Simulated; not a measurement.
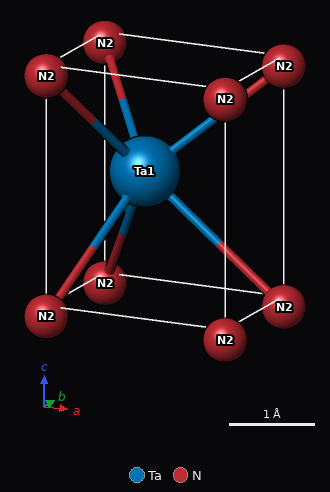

The input geometry of run A (ball-and-stick view of the cell of the calculation, seen slightly off an axis; atoms are numbered from 1 in the order of the input). An atom can appear more than once, as a periodic image.

## TaN: one change and its effect

System: TaN (P3m1, 2 atoms in the cell).
Method of run A: DFT PBEsol, scalar-relativistic, plane waves, PAW, no spin polarisation.

The structure derives from an entry of the Crystallography Open Database. Text and figures count atoms from 1; the logs count them from 0 in places.

## Input, run A
```yaml
crystal:
  lattice:
    - [2.9239890447, 0.0, 0.0]
    - [-1.4619945224, 2.5322487931, 0.0]
    - [0.0, 0.0, 2.8707276427]
  atoms:
    - { symbol: Ta, position: [0.3333333333, 0.6666666667, 0.5] }
    - { symbol: "N", position: [0.0, 0.0, -0.0435429673] }
basis:
  ecutwfc: 420
kpoints:
  mp_grid: { grid: [24, 24, 20] }
hamiltonian:
  xc: pbesol
scf:
  occupations: { method: gaussian, width: 0.15 }
output:
  forces: true
  stress: true
  eigenvalues: true
  write_density: true
  write_potential: true
  elf: true
  volumetric_format: npy
```

Command:
```bash
dft run input.yaml --threads 1 --pin off --max-ram 2560MiB --backend cpu --events-out ev --progress --plain --runs-dir out
```

Hardware: 1 thread of Intel Xeon (Granite Rapids), 192 GiB of memory available, shared host.

## Output, shortened to warnings, some set-up lines, iterations and results (run A)
```
Basis set: ecut = 420 eV, 405 PW (Γ), exchange–correlation on 40×40×40 points (8 copies of the dense FFT grid, shifted against one another)
Symmetry: 6 space group operations
k-points: 1103 of 11520 (time reversal used)
Initial density: superposition of atomic densities (neutral atoms: chi_scale 0, normalization atom), corrected by the library's trained network
[...]
SCF iter   1: F=—  HF=-10187.540817 eV  |F-HF|=—  |Δ(HF+E_count)|=         —  Δρ=1.79e-2  dr2=6.49e-2  ethr=1.77e-3  ⟨swp⟩=5.3  Hψ=70643  notcnv=0
SCF iter   2: F=—  HF=-10187.533368 eV  |F-HF|=—  |Δ(HF+E_count)|=   7.45e-3  Δρ=1.08e-2  dr2=2.72e-2  ethr=3.61e-4  ⟨swp⟩=1.0  Hψ=23163  notcnv=0
SCF iter   3: F=—  HF=-10187.527338 eV  |F-HF|=—  |Δ(HF+E_count)|=   6.03e-3  Δρ=1.11e-3  dr2=1.54e-4  ethr=1.51e-4  ⟨swp⟩=2.1  Hψ=18026  notcnv=0
SCF iter   4: F=—  HF=-10187.527268 eV  |F-HF|=—  |Δ(HF+E_count)|=   7.02e-5  Δρ=2.26e-4  dr2=8.34e-6  ethr=8.58e-7  ⟨swp⟩=2.0  Hψ=23250  notcnv=0
SCF iter   5: F=—  HF=-10187.527277 eV  |F-HF|=—  |Δ(HF+E_count)|=   9.37e-6  Δρ=3.20e-5  dr2=2.05e-7  ethr=4.63e-8  ⟨swp⟩=2.8  Hψ=22472  notcnv=0
SCF iter   6: F=-10187.527277 eV  HF=-10187.527277 eV  |F-HF|=6.47e-9  |Δ(HF+E_count)|=   6.89e-8  Δρ=7.98e-6  dr2=1.04e-8  ethr=5.56e-10  ⟨swp⟩=10.0  Hψ=101504  notcnv=0
SCF 1 converged in 6 iterations: F = -10187.527277 eV  dr2 = 1.04e-8
SCF converged after 6 iterations
Free energy (F): -10187.527277 eV
Harris-Foulkes:  -10187.527277 eV  (|F-HF|=6.47e-9)
Internal energy: -10187.526565 eV  (E = F + TS)
E sigma→0 (E₀):  -10187.526921 eV
Entropy (-TS):   -0.000712 eV (-0.356 meV/atom)
Fermi energy:    20.419512 eV
--- Per-component energies (eV) ---
  E_band       = -49.152906
  E_kinetic    = 500.555676
  E_local      = -600.247039  (includes V_loc(G=0)·N_el)
  E_nonlocal   = 62.925874
  E_hartree    = 202.571714
  E_xc         = -278.354796
  E_vxc        = -282.249269  (∫ρ·V_xc dr)
  E_paw        = -8395.622792  (= ΣΔE_a)
  E_vpaw       = -135.280972  (= ΣTr[D̂ρ^β])
  E_aug_tail   = 0.000241  (compensation charges beyond the density's cutoff)
  E_ewald      = -1679.597189
  E_core_change = 0.241745  (= ΣΔE_core)
  E_smearing   = -0.000712  (= −TS)
  E_closure    = 0.000000  (closes the sum)
  Σ components = -10187.527277   (vs F -10187.527277, Δ=0.00e0)
--- Forces (eV/Å), atoms counted from 1 ---
  atom   1  Ta    -0.00000000    -0.00000000    -1.90414989
  atom   2  N      0.00000000    -0.00000000     1.90424130
  max |Σ_I F_I| component: 9.14e-5 eV/Å
--- Stress (GPa, compression-positive) ---
        3.096399      -0.000000       0.000000
       -0.000000       3.096399      -0.000000
        0.000000      -0.000000       4.097056
  P = ⅓ Tr σ = 3.4300 GPa (34.300 kbar)
```

For run B the input was changed thus:
```diff
-    - { symbol: "N", position: [0.0, 0.0, -0.0435429673] }
+    - { symbol: "N", position: [0.0, 0.0, -0.0261257804] }
```

How does run B compare with run A?

With the same functional and potentials, run B lies 37.7 meV per atom lower. The pressure goes from 3.43 to 1.24 GPa. The largest force goes from 1.904 to 1.117 eV/Å. The number of SCF iterations is the same.

## Output, shortened to warnings, some set-up lines, iterations and results (run B)
```
Basis set: ecut = 420 eV, 405 PW (Γ), exchange–correlation on 40×40×40 points (8 copies of the dense FFT grid, shifted against one another)
Symmetry: 6 space group operations
k-points: 1103 of 11520 (time reversal used)
Initial density: superposition of atomic densities (neutral atoms: chi_scale 0, normalization atom), corrected by the library's trained network
[...]
SCF iter   1: F=—  HF=-10187.615698 eV  |F-HF|=—  |Δ(HF+E_count)|=         —  Δρ=1.77e-2  dr2=6.32e-2  ethr=1.77e-3  ⟨swp⟩=5.3  Hψ=70726  notcnv=0
SCF iter   2: F=—  HF=-10187.608609 eV  |F-HF|=—  |Δ(HF+E_count)|=   7.09e-3  Δρ=1.07e-2  dr2=2.68e-2  ethr=3.51e-4  ⟨swp⟩=1.0  Hψ=23163  notcnv=0
SCF iter   3: F=—  HF=-10187.602704 eV  |F-HF|=—  |Δ(HF+E_count)|=   5.90e-3  Δρ=1.12e-3  dr2=1.58e-4  ethr=1.49e-4  ⟨swp⟩=2.1  Hψ=18138  notcnv=0
SCF iter   4: F=—  HF=-10187.602632 eV  |F-HF|=—  |Δ(HF+E_count)|=   7.24e-5  Δρ=2.31e-4  dr2=7.74e-6  ethr=8.80e-7  ⟨swp⟩=2.0  Hψ=23304  notcnv=0
SCF iter   5: F=—  HF=-10187.602624 eV  |F-HF|=—  |Δ(HF+E_count)|=   8.30e-6  Δρ=2.55e-5  dr2=1.15e-7  ethr=4.30e-8  ⟨swp⟩=2.6  Hψ=21455  notcnv=0
SCF iter   6: F=-10187.602624 eV  HF=-10187.602624 eV  |F-HF|=7.17e-9  |Δ(HF+E_count)|=   3.10e-8  Δρ=7.32e-6  dr2=1.01e-8  ethr=5.56e-10  ⟨swp⟩=9.8  Hψ=100603  notcnv=0
SCF 1 converged in 6 iterations: F = -10187.602624 eV  dr2 = 1.01e-8
SCF converged after 6 iterations
Free energy (F): -10187.602624 eV
Harris-Foulkes:  -10187.602624 eV  (|F-HF|=7.17e-9)
Internal energy: -10187.601892 eV  (E = F + TS)
E sigma→0 (E₀):  -10187.602258 eV
Entropy (-TS):   -0.000731 eV (-0.366 meV/atom)
Fermi energy:    20.381525 eV
--- Per-component energies (eV) ---
  E_band       = -49.158631
  E_kinetic    = 500.180954
  E_local      = -597.204296  (includes V_loc(G=0)·N_el)
  E_nonlocal   = 62.782616
  E_hartree    = 201.214240
  E_xc         = -278.282942
  E_vxc        = -282.158576  (∫ρ·V_xc dr)
  E_paw        = -8395.543363  (= ΣΔE_a)
  E_vpaw       = -135.187342  (= ΣTr[D̂ρ^β])
  E_aug_tail   = 0.000207  (compensation charges beyond the density's cutoff)
  E_ewald      = -1680.991055
  E_core_change = 0.241745  (= ΣΔE_core)
  E_smearing   = -0.000731  (= −TS)
  E_closure    = 0.000000  (closes the sum)
  Σ components = -10187.602624   (vs F -10187.602624, Δ=0.00e0)
--- Forces (eV/Å), atoms counted from 1 ---
  atom   1  Ta    -0.00000000    -0.00000000    -1.11730378
  atom   2  N      0.00000000    -0.00000000     1.11739508
  max |Σ_I F_I| component: 9.13e-5 eV/Å
--- Stress (GPa, compression-positive) ---
        1.096052      -0.000000       0.000000
       -0.000000       1.096052      -0.000000
        0.000000      -0.000000       1.521706
  P = ⅓ Tr σ = 1.2379 GPa (12.379 kbar)
```

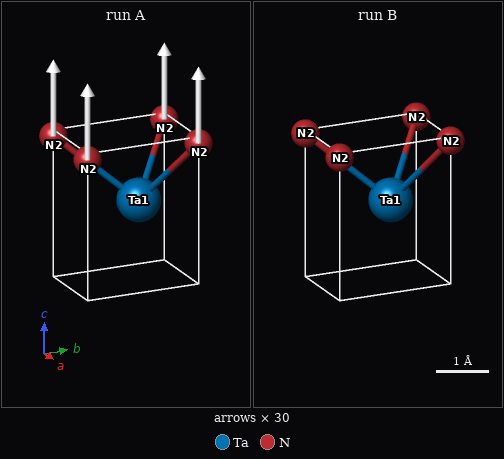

The two input geometries at one scale (ball-and-stick view of the cell of the calculation, seen slightly off an axis). The white arrows on the first give the shifts of the atoms relative to the cell, magnified 30 times. The atom that moves furthest is N2 (0.050 Å). Ta stays in place. The cell doesn't change. Among the contacts that change: Ta1–N2 2.299 → 2.265 Å.

## The two runs side by side

| quantity | run A | run B |
| --- | --- | --- |
| outcome | converged | converged |
| free energy per atom (eV) | −5093.7636 | −5093.8013 |
| gap on the mesh (eV) | 0.00 | 0.00 |
| pressure (GPa) | 3.43 | 1.24 |
| largest force (eV/Å) | 1.904 | 1.117 |
| SCF iterations | 6 | 6 |
| irreducible k-points | 1103 | 1103 |
| plane waves at Γ | 405 | 405 |
| wall time (shared host) | 18 s | 17 s |

For both runs: Spin–orbit coupling is left out, which matters for Ta.
